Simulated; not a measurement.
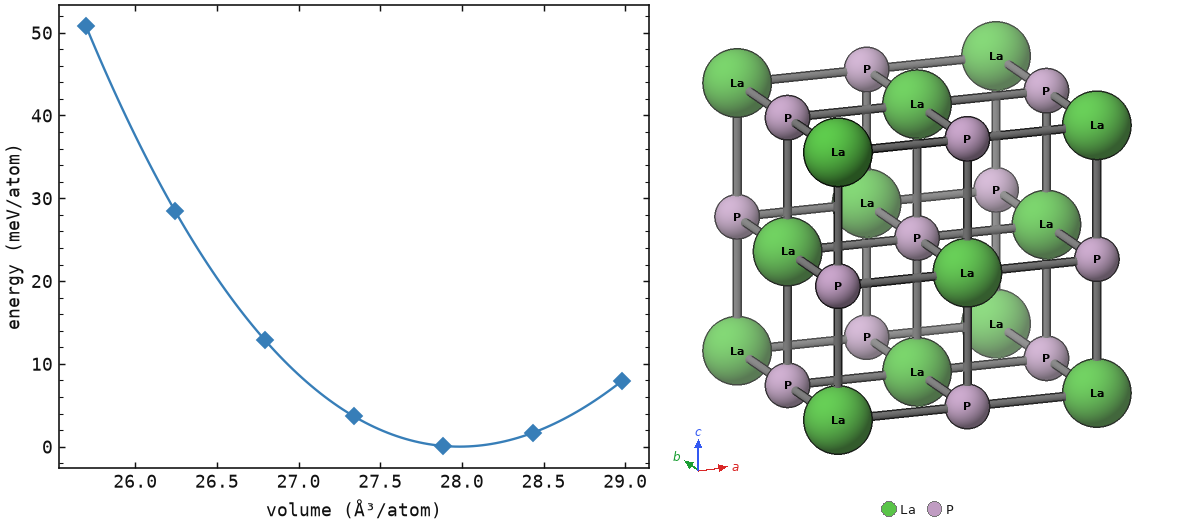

The figure shows the energy against volume for LaP, space group Fm-3m (No. 225). The conventional cell is drawn beside the plot.

Structure:
```yaml
crystal:
  lattice:
    - [0.00000, 3.01250, 3.01250]
    - [3.01250, 0.00000, 3.01250]
    - [3.01250, 3.01250, 0.00000]
  atoms:
    - { symbol: La, position: [0.00000, 0.00000, 0.00000] }
    - { symbol: P, position: [0.50000, 0.50000, 0.50000] }
```

Computed with an electronic-structure code: plane-wave DFT, no spin polarisation; energies at scaled volumes of the given cell, shape and fractions fixed, counted from the fit's minimum, third-order Birch-Murnaghan fit. Level: r2SCAN.

- k mesh: 8×8×8
- occupations: Fermi–Dirac
- smearing width: 0.05 eV
- potentials: built-in PAW
- wave cutoff: 500 eV
- density cutoff: 2000 eV

This calculation gives: equilibrium volume 27.98 Å³/atom and bulk modulus 75.9 GPa.

Now the level changes from r2SCAN to PBEsol. The second calculation uses wave cutoff 420.0 eV. Predict the effect.

The equilibrium volume falls from 27.98 to 26.71 Å³/atom (−4.5 %) and the bulk modulus hardly changes (75.9 and 76.9 GPa).

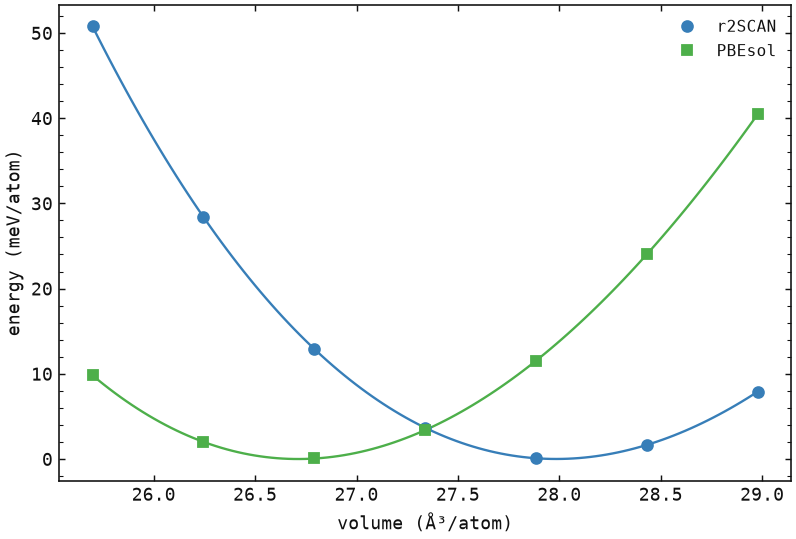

The two results together.

For r2SCAN, limits of the calculation: state may lie high.

V0 and the bulk modulus come from third-order Birch–Murnaghan fits.

Wall times with 2 atoms in the input: PBEsol single point (7 runs), 0.9 to 1.2 s each on 2 threads; r2SCAN single point (7 runs), 3.9 to 5.4 s each on one thread; PBEsol equation of state, 6.9 s on 2 threads; r2SCAN equation of state, 33 s on one thread. They ran on Arm Neoverse V1 or Intel Xeon at 2.3 GHz. This isn't a like-for-like benchmark. The hosts were shared, and the program was a development build.
